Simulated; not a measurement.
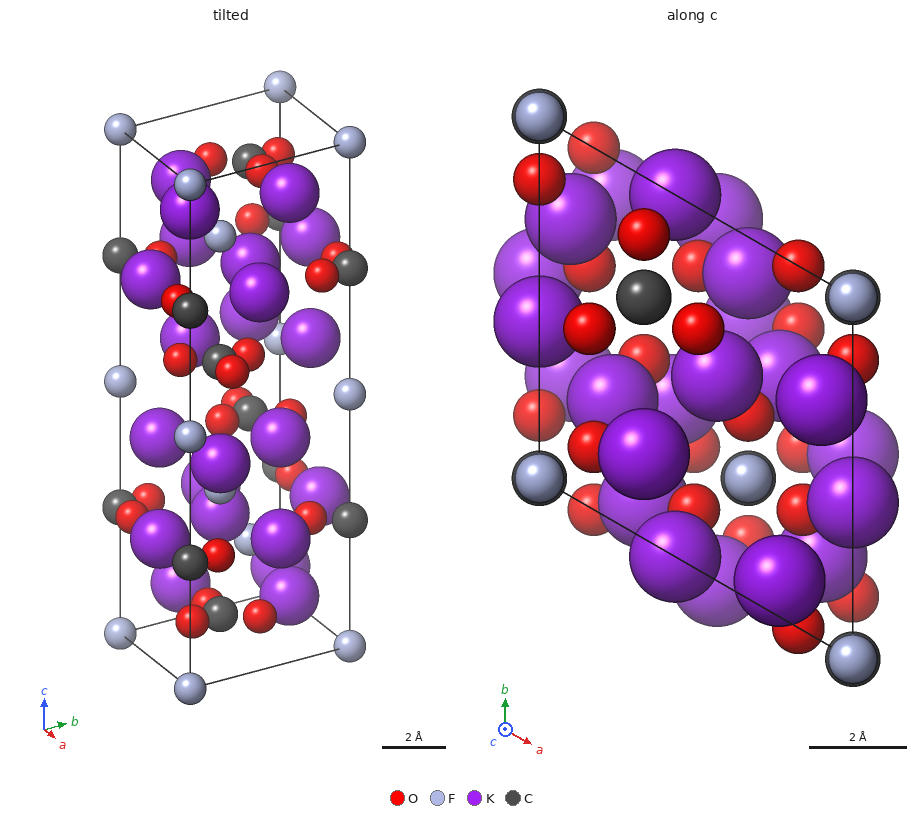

This spheres-only model is shown slightly off an axis and along the c axis. Atoms at the boundary of the conventional unit cell (the box) are drawn once for each face, edge or corner they touch. Cell: a = 7.52 Å, b = 7.52 Å, c = 16.62 Å, α = 90.00°, β = 90.00°, γ = 120.00°.

Provenance: a structure as deposited in the Crystallography Open Database, scaled to 104.2 % of the listed volume; not relaxed. The program was used for an electronic-structure calculation on it.

**Caption:**

Formula: K$_{3}$CO$_{3}$F. It is rhombohedral (trigonal R), space group R-3c (No. 167). Cell content 18 K, 6 C, 18 O, 6 F; Z = 6. O is linked to five K and one C (about 2.8 to 3.0 Å to K, 1.3 Å to C). F is coordinated by six K in a distorted octahedral arrangement at about 2.6 Å. K bonds to five O and two F (about 2.8 to 3.0 Å to O, 2.6 Å to F). Around each C lie three O in a trigonal planar arrangement at about 1.3 Å.

Calculation details: DFT, PAW plane waves, PBE; a basis cut at 420 eV, k-points about 0.26 Å⁻¹ apart, Fermi-Dirac smearing of 0.1 eV, no spin polarisation.

**What does the calculation say: metal or gapped?**

An insulator at this level, with a gap of 3.82 eV on the k-mesh.

**What does a Bader analysis give?**

K +0.86 e; C +2.09 e; O -1.27 e; F -0.85 e.

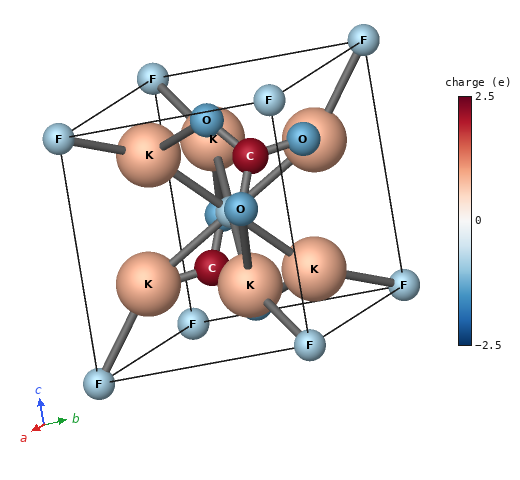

The atoms coloured by those charges. The run's cell of 16 atoms is drawn, so axes and origin can differ from the first picture.

**Are forces and stress small enough to call this relaxed?**

No. The largest force is 0.07 eV/Å, on O. The pressure is -0.1 GPa, close to zero.

Time and hardware: the run behind this (16 atoms in its input) needed 2 min (wall time) on one thread (processor not recorded). The program was a development build.
